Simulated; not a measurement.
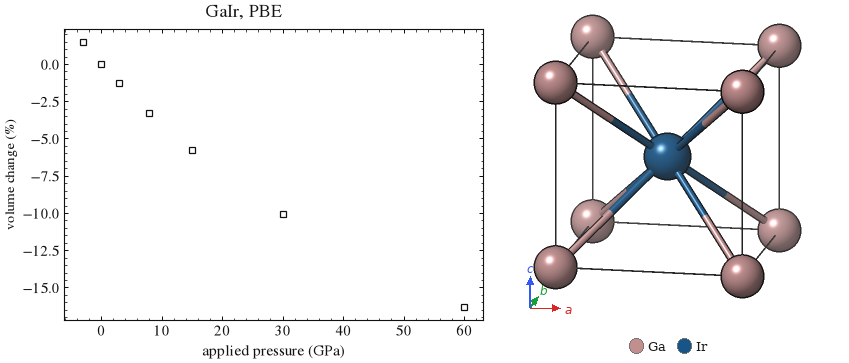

The plot gives the computed volume change against applied pressure for GaIr, space group Pm-3m (No. 221). The conventional cell is drawn beside the plot.

Cell as given: a = 3.056 Å, b = 3.056 Å, c = 3.056 Å, α = 90.00°, β = 90.00°, γ = 90.00°; 2 atoms.

Computed with an electronic-structure code: volume, enthalpy and cell of a crystal along a series of hydrostatic pressures at zero temperature, keeping its symmetry; changes are against the given cell; the k mesh follows the cell and the gap; plane waves with PAW datasets, Γ-centred k mesh. Level: PBE, no spin polarisation.

wave cutoff 420 eV; occupations Gaussian; k mesh at zero pressure 14×14×14; smearing width at zero pressure 0.1 eV.

### How does the volume change vary with applied pressure?

It falls from 1.47 % at applied pressure −3 GPa to −16.29 % at 60 GPa.

### Is there a gap?

No, the levels on the k mesh show a metal at every point.

Run times: 7 timed runs behind this (inputs of 2 atoms) took 1.9 to 19 s of wall time each (median 18 s), on 1 to 4 threads of AMD EPYC 9R45 (Zen 5), where recorded. Among them: PBE cell relaxation, 1.9 s on 4 threads. Some hosts were shared with other jobs. The program was a development build.
